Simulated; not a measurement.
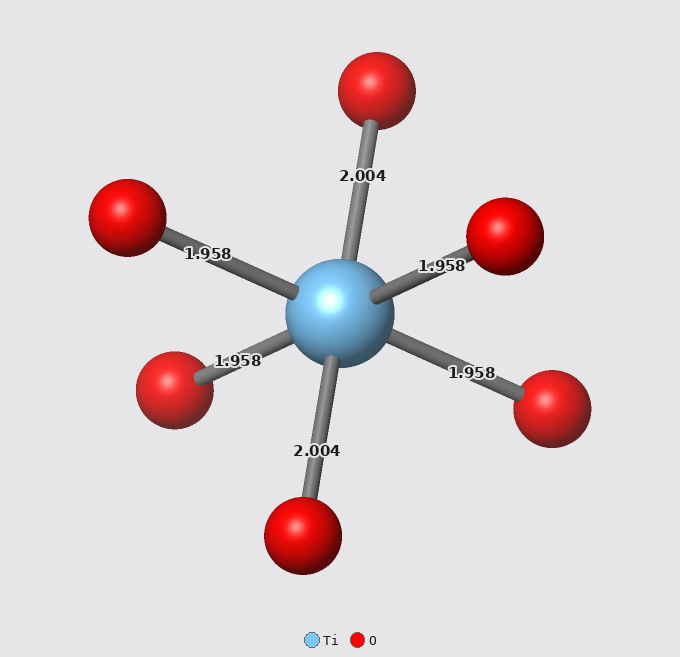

The surroundings of site Ti1 (at 0.000, 0.000, 0.000) in TiO2 in space group P4_2/mnm, with bond lengths in Å.

Origin of the cell: the geometry relaxed with the program, DFT PBE, scalar-relativistic, plane waves, PAW.

```
Ti O
1.0
     4.64328    0.00000    0.00000
     0.00000    4.64328    0.00000
     0.00000    0.00000    2.96388
Ti O
2 4
Direct
  0.00000 0.00000 0.00000
  0.50000 0.50000 0.50000
  0.30513 0.30513 0.00000
  0.19487 0.80513 0.50000
  0.69487 0.69487 0.00000
  0.80513 0.19487 0.50000
```

Bond valence s = exp((R0 − d)/b), R0 fitted to published crystal structures with b = 0.37 Å, summed over all anions within 5 Å; R0 in Å: Ti3+–O 1.778; Ti4+–O 1.801.

### Which oxidation state of Ti do these bonds support?

With the Ti3+ parameters the computed sum is 4 × 0.615 + 2 × 0.543 = 3.54. With the Ti4+ parameters the computed sum is 4 × 0.654 + 2 × 0.578 = 3.77. The sum matches its own assumption best for Ti4+, which also balances the formula's charge.

### And over the whole structure?

```
site              x, y, z  formal valence  bond-valence sum  difference
 Ti1  0.000, 0.000, 0.000              +4              3.87       -0.13
  O1  0.305, 0.305, 0.000              −2              1.93       -0.07
```

These sums include all anions within 5 Å. The global instability index (root mean square of the differences over all atoms) is 0.09 v.u.: little strain. Cells relaxed with PBE tend to have slightly long bonds, which would lower such sums; a cell held at other lengths needn't follow.

Timing: a run of the PBE cell relaxation behind this (6 atoms in its input) needed 44 s (wall time) on one thread of Arm Neoverse V2. Command: `dft run input.yaml --threads 1 --pin off --max-ram 2560MiB --backend cpu --events-out ev --progress --plain --runs-dir out`. The host was shared with other jobs. The program was a development build.
